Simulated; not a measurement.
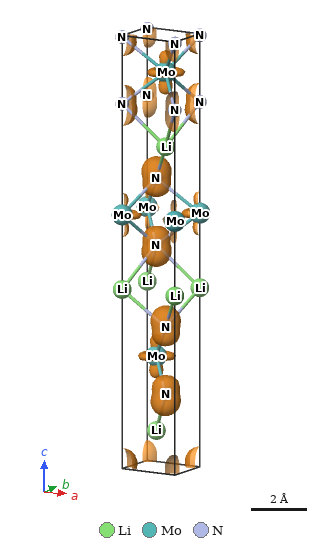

Figure. LiMoN2. Density of the Kohn–Sham states from −1.2 to 0.0 eV about the Fermi level (the filled states just under the Fermi level), scaled to one electron a cell: orange surface at 0.08 1/Å³, in the conventional cell seen slightly off an axis.

Space group R3m. The cell comes from a database of computed structures, not from a measurement.

All numbers below come from an electronic-structure code, DFT r2SCAN, scalar-relativistic, plane waves, PAW.

In a PAW calculation such maps are meaningful between the atoms, not at the nuclei.

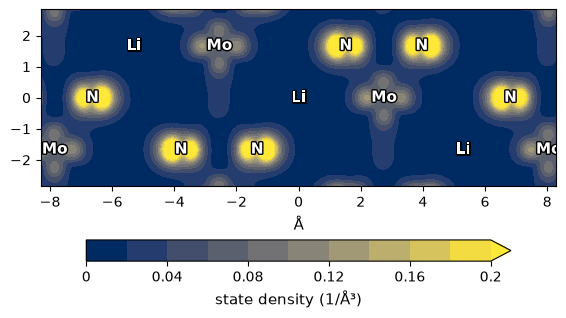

Also shown: a map on the (110) plane of the conventional cell.

Describe these states.

Answer. Löwdin projections on the PAW files' atomic orbitals give N 2p (65 %) and Mo 4d (30 %).
In space (atomic cells sized by Bader volumes) the density divides as N about 70 %, Mo about 25 % and Li little.

Cost of the run: 22 s on 1 thread of Intel(R) Xeon(R) Platinum 8375C CPU @ 2.90GHz (Ice Lake), with other jobs on the host, peak memory 0.95 GiB.
